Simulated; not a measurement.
```
CELL_PARAMETERS angstrom
3.59226 0.00000 0.00000
-1.79613 3.11099 0.00000
0.00000 0.00000 20.94632
ATOMIC_POSITIONS crystal
Hf 0.00000 0.00000 0.35806
S 0.33333 0.66667 0.42727
S 0.66667 0.33333 0.57273
Hf 0.00000 0.00000 0.64194
```

Not relaxed (largest force component 1.2 eV/Å).

All numbers below come from DFT PBEsol, scalar-relativistic, plane waves, PAW.

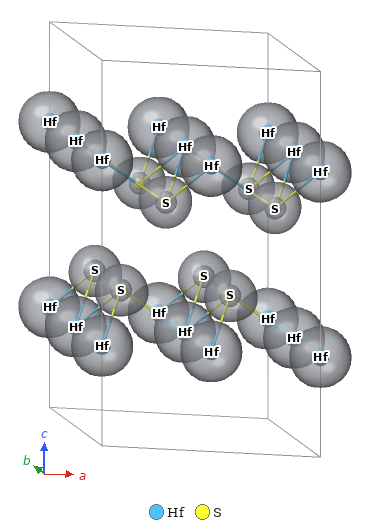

HfS (slab). Isosurface of the valence charge density (pseudo) at 0.8 e/Å³ (grey), seen slightly off an axis. Sticks mark near contacts.

In a PAW calculation such maps are meaningful between the atoms, not at the nuclei.

### Which contacts does the surface bridge?

At this value the density breaks into separate islands; it holds about 75 % of the electrons treated as valence (semicore included). It bridges none of the near contacts. It is pinched off along the shortest Hf–S (2.53 Å) contacts. On the grid the lowest density along these lines, outside the cores, is 0.48 e/Å³ (Hf–S, 2.53 Å).

Run time: the PBEsol single point behind this (4 atoms in its input) took 14 s of wall time on one thread of Arm Neoverse V2, with a peak memory of 0.43 GiB. The host was shared with other jobs. The program was a development build.
